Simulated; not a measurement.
**Run report: In4Ga3As3, geometry relaxation (part 4 of 4)**

The same run, continued: In4Ga3As3 (interface cell, 30 atoms in the cell); DFT LDA, scalar-relativistic, plane waves, PAW, no spin polarisation; cutoff 420 eV, 6×6×2 k-mesh, Gaussian smearing of 0.1 eV. The structure derives from a Materials Project entry. It belongs to a series of runs on one base structure; here: film shifted by (0.5, 0.5) in the plane.

**Trajectory as extended XYZ, continued**
```
30
Lattice="6.8627 0.0000 0.0000 -3.4314 5.9433 0.0000 0.0000 0.0000 17.3885" Properties=species:S:1:pos:R:3:forces:R:3 step=5 energy=-141814.92153 pressure_GPa=-1.35
As    0.0020    3.9637    0.5206   -0.0011  -0.0010   0.0246
As   -3.4291    5.9482    0.3451    0.0024   0.0002  -0.0110
As    3.4377    1.9826    0.2884    0.0002   0.0019  -0.0084
Ga   -1.1552    5.9789    1.2741    0.0023   0.0059  -0.0132
Ga   -1.1634    1.9563    1.2789   -0.0067  -0.0010  -0.0149
Ga    2.3273    3.9587    1.2725    0.0034  -0.0061  -0.0117
As   -1.1425    5.9573    3.7181   -0.0007  -0.0036   0.0096
As   -4.5832    7.9191    3.7211    0.0034   0.0020   0.0095
As    2.2997    3.9592    3.7172   -0.0036   0.0014   0.0095
Ga   -2.2948    7.9323    4.5221   -0.0031   0.0010  -0.0116
Ga   -2.2765    3.9695    4.5219    0.0027   0.0025  -0.0113
Ga    1.1446    5.9333    4.5227    0.0023  -0.0029  -0.0121
As   -2.3102    7.9261    6.9665   -0.0069   0.0030  -0.0191
As   -5.7074    9.9223    6.9676    0.0076   0.0062  -0.0217
As    1.1502    5.9223    6.9675    0.0019  -0.0085  -0.0214
Ga   -3.4330    9.9034    7.9284    0.0008  -0.0004   0.0172
Ga   -3.4338    5.9430    7.9077    0.0023   0.0028   0.0202
Ga   -0.0017    7.9236    7.7182   -0.0014  -0.0007   0.0368
In    1.6706   10.9365   10.2411    0.0018  -0.0091   0.0021
In   -1.6864   10.8619   10.2371   -0.0113  -0.0001   0.0068
In    3.3584    7.8709   10.2371    0.0035   0.0057   0.0003
In   -0.0149    7.9140   10.3577   -0.0019  -0.0002  -0.0051
In    3.3661   11.8520   12.7463   -0.0171   0.0061   0.0031
In   -0.0250   11.8754   12.7717   -0.0040  -0.0017   0.0078
In    5.1213    8.9293   12.7456    0.0146   0.0110   0.0021
In    1.7046    8.8605   12.7653    0.0035  -0.0166   0.0039
In    5.0699   12.7047   15.3005   -0.0060  -0.0120   0.0052
In    1.5562   12.9490   15.2970   -0.0033   0.0113   0.0082
In    6.9572    9.9242   15.2916    0.0126   0.0010   0.0077
In    3.4025    9.8874   15.2499    0.0021   0.0020  -0.0128
30
Lattice="6.8627 0.0000 0.0000 -3.4314 5.9433 0.0000 0.0000 0.0000 17.3764" Properties=species:S:1:pos:R:3:forces:R:3 step=6 energy=-141814.92614 pressure_GPa=-1.30
As    0.0010    3.9634    0.5257    0.0011  -0.0003   0.0185
As   -3.4291    5.9472    0.3418    0.0015   0.0022  -0.0331
As    3.4367    1.9840    0.2780    0.0010   0.0010  -0.0316
Ga   -1.1552    5.9822    1.2680    0.0065   0.0036  -0.0095
Ga   -1.1664    1.9536    1.2722   -0.0054   0.0052  -0.0130
Ga    2.3283    3.9582    1.2677    0.0001  -0.0091  -0.0081
As   -1.1417    5.9597    3.7106   -0.0001  -0.0054   0.0148
As   -4.5834    7.9191    3.7130    0.0044   0.0027   0.0159
As    2.3026    3.9593    3.7104   -0.0051   0.0027   0.0143
Ga   -2.2952    7.9342    4.5143   -0.0028  -0.0020  -0.0115
Ga   -2.2735    3.9710    4.5151   -0.0003   0.0036  -0.0120
Ga    1.1458    5.9328    4.5151    0.0050  -0.0007  -0.0120
As   -2.3098    7.9288    6.9574   -0.0106   0.0180   0.0022
As   -5.7033    9.9248    6.9602    0.0233   0.0019   0.0014
As    1.1523    5.9220    6.9588   -0.0087  -0.0190   0.0020
Ga   -3.4299    9.9045    7.9384   -0.0017  -0.0013  -0.0275
Ga   -3.4318    5.9454    7.8972    0.0006   0.0022   0.0057
Ga    0.0000    7.9248    7.7050   -0.0010  -0.0011   0.0523
In    1.6436   10.9165   10.2381   -0.0024  -0.0292  -0.0024
In   -1.7115   10.8643   10.2336   -0.0257   0.0201   0.0015
In    3.3550    7.8633   10.2309    0.0283   0.0106  -0.0017
In   -0.0194    7.9112   10.3492   -0.0019  -0.0016  -0.0160
In    3.2905   11.8489   12.7402   -0.0233   0.0126   0.0030
In   -0.0257   11.8772   12.7741   -0.0032  -0.0034   0.0073
In    5.1582    8.9873   12.7402    0.0215   0.0105   0.0024
In    1.7355    8.7883   12.7737    0.0011  -0.0216  -0.0015
In    5.0304   12.6097   15.2927    0.0211   0.0245   0.0106
In    1.5135   13.0488   15.2904    0.0038  -0.0281   0.0127
In    7.0743    9.9391   15.2834   -0.0143   0.0074   0.0190
In    3.4193    9.8959   15.2450   -0.0129  -0.0060  -0.0035
30
Lattice="6.8627 0.0000 0.0000 -3.4314 5.9433 0.0000 0.0000 0.0000 17.3438" Properties=species:S:1:pos:R:3:forces:R:3 step=7 energy=-141814.92813 pressure_GPa=-1.20
As    0.0027    3.9647    0.5169   -0.0009  -0.0004  -0.0438
As   -3.4288    5.9480    0.3380   -0.0003   0.0013   0.0004
As    3.4366    1.9842    0.2435    0.0004  -0.0004   0.0016
Ga   -1.1510    5.9868    1.2550    0.0194  -0.0072   0.0152
Ga   -1.1715    1.9563    1.2579   -0.0047   0.0218   0.0167
Ga    2.3313    3.9530    1.2550   -0.0165  -0.0147   0.0147
As   -1.1386    5.9591    3.7003   -0.0010   0.0069  -0.0106
As   -4.5825    7.9220    3.7018   -0.0061  -0.0032  -0.0116
As    2.3018    3.9588    3.7002    0.0078  -0.0034  -0.0110
Ga   -2.2946    7.9319    4.5019    0.0007  -0.0033   0.0043
Ga   -2.2746    3.9731    4.5033   -0.0015   0.0006   0.0018
Ga    1.1497    5.9348    4.5030    0.0045   0.0027   0.0038
As   -2.3097    7.9238    6.9469   -0.0022   0.0000  -0.0178
As   -5.7052    9.9304    6.9506   -0.0038  -0.0014  -0.0108
As    1.1595    5.9229    6.9490    0.0018   0.0023  -0.0126
Ga   -3.4288    9.9041    7.9043    0.0035  -0.0020  -0.0261
Ga   -3.4309    5.9466    7.9157    0.0010   0.0026   0.0092
Ga    0.0020    7.9256    7.6929    0.0010   0.0005   0.0189
In    1.6390   10.8160   10.2333   -0.0726   0.0093  -0.0030
In   -1.8149   10.9213   10.2342    0.0599   0.0443   0.0045
In    3.4664    7.9061   10.2303   -0.0061  -0.0648   0.0072
In   -0.0291    7.8982   10.3281    0.0116   0.0089  -0.0306
In    3.1966   11.8977   12.7479    0.0001  -0.0537   0.0139
In   -0.0394   11.8713   12.7238   -0.0046   0.0032  -0.0027
In    5.2507    9.0353   12.7447   -0.0520   0.0343   0.0115
In    1.7342    8.7071   12.7578    0.0612   0.0158  -0.0072
In    5.0465   12.5926   15.2637   -0.0295  -0.0049   0.0092
In    1.4780   13.0410   15.2625    0.0143   0.0312   0.0089
In    7.0990    9.9632   15.2601    0.0149  -0.0224   0.0142
In    3.4166    9.8898   15.1920   -0.0001  -0.0040   0.0318
30
Lattice="6.8627 0.0000 0.0000 -3.4314 5.9433 0.0000 0.0000 0.0000 17.3775" Properties=species:S:1:pos:R:3:forces:R:3 step=8 energy=-141814.93401 pressure_GPa=-1.28
As    0.0023    3.9648    0.5251    0.0045   0.0025  -0.0152
As   -3.4288    5.9483    0.3424   -0.0003  -0.0028  -0.0066
As    3.4364    1.9847    0.2472   -0.0005   0.0005   0.0070
Ga   -1.1503    5.9880    1.2613    0.0135  -0.0036   0.0069
Ga   -1.1727    1.9565    1.2640   -0.0056   0.0159   0.0088
Ga    2.3312    3.9526    1.2616   -0.0095  -0.0113   0.0052
As   -1.1376    5.9617    3.7063    0.0003  -0.0023  -0.0086
As   -4.5825    7.9218    3.7074    0.0006   0.0016  -0.0097
As    2.3049    3.9592    3.7062   -0.0014  -0.0006  -0.0084
Ga   -2.2945    7.9337    4.5075    0.0002   0.0003   0.0050
Ga   -2.2718    3.9746    4.5093    0.0009   0.0008   0.0012
Ga    1.1511    5.9344    4.5089    0.0012  -0.0005   0.0038
As   -2.3080    7.9274    6.9521   -0.0024   0.0016  -0.0103
As   -5.7022    9.9300    6.9567    0.0022   0.0014  -0.0058
As    1.1586    5.9237    6.9549    0.0015  -0.0018  -0.0074
Ga   -3.4270    9.9052    7.9194    0.0017  -0.0020  -0.0106
Ga   -3.4297    5.9484    7.9130   -0.0003   0.0039  -0.0113
Ga    0.0030    7.9268    7.7038   -0.0038  -0.0020   0.0147
In    1.5883   10.7898   10.2399   -0.0071   0.0006   0.0151
In   -1.8176   10.9570   10.2417   -0.0036   0.0090   0.0154
In    3.4811    7.8790   10.2368    0.0219  -0.0082   0.0046
In   -0.0280    7.9002   10.3396   -0.0110  -0.0026   0.0702
In    3.1432   11.8700   12.7782    0.0155   0.0104  -0.0218
In   -0.0410   11.8713   12.7617    0.0078  -0.0125   0.0233
In    5.2489    9.0929   12.7750    0.0091  -0.0146  -0.0193
In    1.7893    8.6655   12.7794   -0.0290   0.0229  -0.0009
In    5.0278   12.5569   15.3056   -0.0159   0.0154  -0.0191
In    1.4644   13.0875   15.3061    0.0273  -0.0009  -0.0215
In    7.1557    9.9659   15.3055   -0.0184  -0.0241  -0.0339
In    3.4168    9.8878   15.2389    0.0006   0.0030   0.0296
30
Lattice="6.8627 0.0000 0.0000 -3.4314 5.9433 0.0000 0.0000 0.0000 17.3725" Properties=species:S:1:pos:R:3:forces:R:3 step=9 energy=-141814.93733 pressure_GPa=-1.28
As    0.0070    3.9677    0.5268   -0.0030  -0.0014  -0.0027
As   -3.4247    5.9515    0.3225    0.0010  -0.0029   0.0086
As    3.4406    1.9870    0.2630   -0.0022   0.0042  -0.0070
Ga   -1.1501    5.9881    1.2605   -0.0179  -0.0039  -0.0030
Ga   -1.1651    1.9576    1.2628    0.0167  -0.0094  -0.0012
Ga    2.3356    3.9592    1.2610    0.0094   0.0183  -0.0059
As   -1.1357    5.9628    3.7048    0.0002   0.0005   0.0034
As   -4.5780    7.9241    3.7054    0.0008  -0.0026   0.0049
As    2.3084    3.9633    3.7050   -0.0014   0.0018   0.0019
Ga   -2.2898    7.9369    4.5060    0.0000  -0.0006  -0.0015
Ga   -2.2685    3.9755    4.5101    0.0001   0.0001  -0.0018
Ga    1.1533    5.9380    4.5080    0.0008   0.0004  -0.0015
As   -2.3022    7.9332    6.9502    0.0012   0.0028   0.0044
As   -5.6993    9.9294    6.9585    0.0015  -0.0017   0.0069
As    1.1578    5.9291    6.9538   -0.0019  -0.0008   0.0060
Ga   -3.4233    9.9079    7.9208   -0.0005  -0.0015  -0.0051
Ga   -3.4272    5.9533    7.8997   -0.0007   0.0004  -0.0008
Ga    0.0047    7.9294    7.7208    0.0013  -0.0005   0.0104
In    1.5702   10.7811   10.2442   -0.0042  -0.0065  -0.0083
In   -1.8148   10.9648   10.2395    0.0014   0.0085  -0.0096
In    3.4895    7.8602   10.2396   -0.0044   0.0010  -0.0077
In   -0.0453    7.8900   10.3601    0.0039   0.0028  -0.0111
In    3.1698   11.8470   12.7594   -0.0023  -0.0067  -0.0015
In   -0.0300   11.8797   12.7811   -0.0028   0.0032   0.0072
In    5.2270    9.0949   12.7553   -0.0112  -0.0082   0.0058
In    1.7678    8.6848   12.7679    0.0080   0.0014   0.0021
In    5.0037   12.5744   15.2921    0.0341   0.0005   0.0011
In    1.5172   13.0836   15.2855   -0.0328  -0.0188   0.0034
In    7.1119    9.9382   15.2844    0.0064   0.0215   0.0062
In    3.4005    9.8728   15.2419   -0.0014  -0.0019  -0.0037
30
Lattice="6.8627 0.0000 0.0000 -3.4314 5.9433 0.0000 0.0000 0.0000 17.3805" Properties=species:S:1:pos:R:3:forces:R:3 step=10 energy=-141814.93782 pressure_GPa=-1.31
As    0.0066    3.9673    0.5253    0.0006  -0.0006   0.0012
As   -3.4250    5.9506    0.3317   -0.0006  -0.0006   0.0060
As    3.4407    1.9862    0.2604   -0.0006   0.0030   0.0008
Ga   -1.1496    5.9876    1.2626   -0.0020   0.0006  -0.0021
Ga   -1.1652    1.9581    1.2654    0.0005  -0.0014   0.0001
Ga    2.3351    3.9577    1.2623    0.0027   0.0017  -0.0024
As   -1.1362    5.9621    3.7074    0.0009  -0.0009   0.0013
As   -4.5786    7.9231    3.7085    0.0010   0.0015   0.0007
As    2.3073    3.9624    3.7069   -0.0016  -0.0002   0.0019
Ga   -2.2904    7.9360    4.5087    0.0004   0.0012   0.0007
Ga   -2.2696    3.9747    4.5118    0.0003  -0.0010  -0.0003
Ga    1.1526    5.9370    4.5106   -0.0007  -0.0002  -0.0005
As   -2.3028    7.9320    6.9534   -0.0026  -0.0015   0.0016
As   -5.7016    9.9276    6.9602    0.0012   0.0041   0.0016
As    1.1560    5.9285    6.9567    0.0029  -0.0025   0.0023
Ga   -3.4254    9.9070    7.9206    0.0012  -0.0004   0.0019
Ga   -3.4286    5.9516    7.9028    0.0015   0.0010  -0.0091
Ga    0.0036    7.9284    7.7252   -0.0015  -0.0011   0.0056
In    1.5746   10.7917   10.2429    0.0046   0.0003   0.0026
In   -1.8022   10.9639   10.2400   -0.0082  -0.0066   0.0065
In    3.4774    7.8615   10.2383    0.0047   0.0057   0.0023
In   -0.0391    7.8965   10.3636   -0.0033   0.0003   0.0095
In    3.1843   11.8448   12.7639   -0.0034   0.0088   0.0010
In   -0.0359   11.8745   12.7866    0.0014  -0.0043  -0.0248
In    5.2097    9.0711   12.7646    0.0116   0.0027  -0.0079
In    1.7710    8.7051   12.7738   -0.0079  -0.0067  -0.0015
In    5.0283   12.5919   15.3001   -0.0170  -0.0047  -0.0027
In    1.5034   13.0619   15.2970    0.0071   0.0052  -0.0007
In    7.1051    9.9461   15.2957    0.0025  -0.0122  -0.0054
In    3.4058    9.8788   15.2474    0.0043   0.0089   0.0099
30
Lattice="6.8627 0.0000 0.0000 -3.4314 5.9433 0.0000 0.0000 0.0000 17.3764" Properties=species:S:1:pos:R:3:forces:R:3 step=11 energy=-141814.93841 pressure_GPa=-1.29
As    0.0091    3.9697    0.5277    0.0004   0.0004   0.0056
As   -3.4229    5.9539    0.3314    0.0013  -0.0008  -0.0033
As    3.4440    1.9889    0.2585    0.0000   0.0014   0.0019
Ga   -1.1484    5.9916    1.2621    0.0036  -0.0063  -0.0022
Ga   -1.1636    1.9595    1.2656    0.0039   0.0056   0.0005
Ga    2.3398    3.9601    1.2610   -0.0079   0.0008   0.0003
As   -1.1333    5.9639    3.7073    0.0032  -0.0007   0.0005
As   -4.5751    7.9255    3.7086    0.0021   0.0012  -0.0002
As    2.3100    3.9650    3.7062   -0.0017   0.0019  -0.0003
Ga   -2.2863    7.9380    4.5083   -0.0030   0.0027  -0.0034
Ga   -2.2676    3.9762    4.5115    0.0050   0.0022  -0.0015
Ga    1.1558    5.9401    4.5107   -0.0012  -0.0032  -0.0027
As   -2.2972    7.9345    6.9522   -0.0003   0.0013  -0.0033
As   -5.6974    9.9299    6.9602    0.0009   0.0001  -0.0012
As    1.1601    5.9317    6.9569    0.0021   0.0000  -0.0032
Ga   -3.4204    9.9089    7.9178   -0.0011  -0.0020  -0.0010
Ga   -3.4242    5.9552    7.8994   -0.0007  -0.0008   0.0023
Ga    0.0080    7.9310    7.7289   -0.0009  -0.0006   0.0022
In    1.5654   10.7823   10.2389    0.0001   0.0035   0.0026
In   -1.8274   10.9545   10.2390   -0.0016   0.0024   0.0051
In    3.4757    7.8539   10.2326    0.0035  -0.0025   0.0033
In   -0.0412    7.8985   10.3670   -0.0011  -0.0013  -0.0021
In    3.1697   11.8537   12.7615   -0.0027  -0.0040  -0.0008
In   -0.0396   11.8662   12.7724   -0.0019   0.0010   0.0053
In    5.2145    9.0751   12.7623   -0.0014   0.0000  -0.0012
In    1.7814    8.6965   12.7735   -0.0032  -0.0031   0.0013
In    5.0171   12.5818   15.2936    0.0038  -0.0003  -0.0037
In    1.4887   13.0618   15.2918   -0.0043  -0.0014  -0.0007
In    7.1082    9.9338   15.2874    0.0037   0.0018  -0.0022
In    3.4084    9.8839   15.2469   -0.0006   0.0005   0.0020
30
Lattice="6.8627 0.0000 0.0000 -3.4314 5.9433 0.0000 0.0000 0.0000 17.3764" Properties=species:S:1:pos:R:3:forces:R:3 step=12 energy=-141814.93702 pressure_GPa=-1.29
As    0.0091    3.9697    0.5277    0.0003   0.0004   0.0056
As   -3.4229    5.9539    0.3314    0.0013  -0.0008  -0.0033
As    3.4440    1.9889    0.2585    0.0000   0.0014   0.0019
Ga   -1.1484    5.9916    1.2621    0.0036  -0.0063  -0.0022
Ga   -1.1636    1.9595    1.2656    0.0039   0.0056   0.0006
Ga    2.3398    3.9601    1.2610   -0.0079   0.0008   0.0003
As   -1.1333    5.9639    3.7073    0.0032  -0.0007   0.0005
As   -4.5751    7.9255    3.7086    0.0021   0.0012  -0.0002
As    2.3100    3.9650    3.7062   -0.0017   0.0019  -0.0003
Ga   -2.2863    7.9380    4.5083   -0.0030   0.0027  -0.0034
Ga   -2.2676    3.9762    4.5115    0.0050   0.0022  -0.0015
Ga    1.1558    5.9401    4.5107   -0.0012  -0.0032  -0.0027
As   -2.2972    7.9345    6.9522   -0.0003   0.0013  -0.0033
As   -5.6974    9.9299    6.9602    0.0009   0.0001  -0.0012
As    1.1601    5.9317    6.9569    0.0021   0.0000  -0.0032
Ga   -3.4204    9.9089    7.9178   -0.0011  -0.0020  -0.0010
Ga   -3.4242    5.9552    7.8994   -0.0007  -0.0008   0.0023
Ga    0.0080    7.9310    7.7289   -0.0009  -0.0006   0.0022
In    1.5654   10.7823   10.2389    0.0001   0.0035   0.0026
In   -1.8274   10.9545   10.2390   -0.0016   0.0023   0.0051
In    3.4757    7.8539   10.2326    0.0035  -0.0025   0.0033
In   -0.0412    7.8985   10.3670   -0.0011  -0.0013  -0.0021
In    3.1697   11.8537   12.7615   -0.0027  -0.0040  -0.0008
In   -0.0396   11.8662   12.7724   -0.0019   0.0010   0.0053
In    5.2145    9.0751   12.7623   -0.0014   0.0000  -0.0012
In    1.7814    8.6965   12.7735   -0.0032  -0.0031   0.0013
In    5.0171   12.5818   15.2936    0.0038  -0.0003  -0.0037
In    1.4887   13.0618   15.2918   -0.0043  -0.0014  -0.0007
In    7.1082    9.9338   15.2874    0.0037   0.0018  -0.0022
In    3.4084    9.8839   15.2469   -0.0006   0.0005   0.0020
```

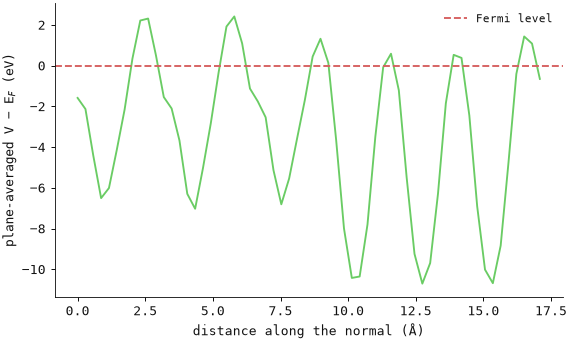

*Plane average of the electrostatic potential energy of an electron across the cell, from the Fermi level.*

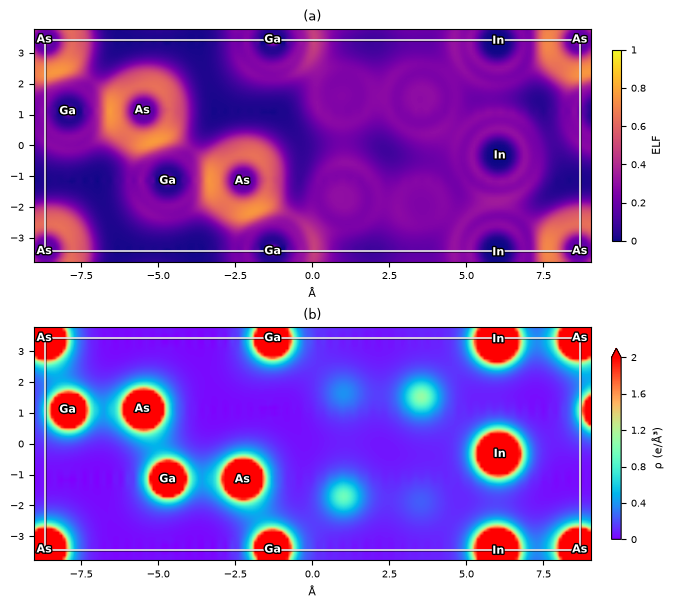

*(a) ELF; (b) valence pseudo-density on the (11̄0) plane of the calculation cell.*

Ga–As (2.42 Å): ρ at the midpoint is about 0.51 e/Å³; the ELF peaks at about 0.75 between the atoms, which marks localised, shared-pair bonding. In–As (2.66 Å): ρ at the midpoint is about 0.37 e/Å³; the ELF is about 0.50 at the midpoint. In–In (3.14 Å): ρ is about 0.17 e/Å³ halfway; the ELF is about 0.35 at the midpoint; no shared electron pair. Ga–As (2.44 Å): the density is about 0.49 e/Å³ at the midpoint; the ELF peaks at about 0.75 between the atoms, which marks a shared electron pair. In–In (3.14 Å): ρ is about 0.17 e/Å³ halfway; the ELF is about 0.35 at the midpoint; no localised pair between them. The density dies away to nearly zero in the voids. The plotted fields are those of the smooth pseudo-waves, so they aren't physical inside the PAW spheres.

**Key numbers**

```tsv
quantity	value
outcome	converged
electrons treated	408
free energy	−141814.9370 eV
Fermi energy	9.075 eV
gap on the k-point mesh	none (metallic)
final volume	708.73 Å³
largest force (length of the vector) at the end	0.008 eV/Å
wall time	36 min (CPU time 4.7 h)
peak memory	9 GiB
```

Hardware: 8 threads of Arm Neoverse V2. The host was shared, and the program was a development build.
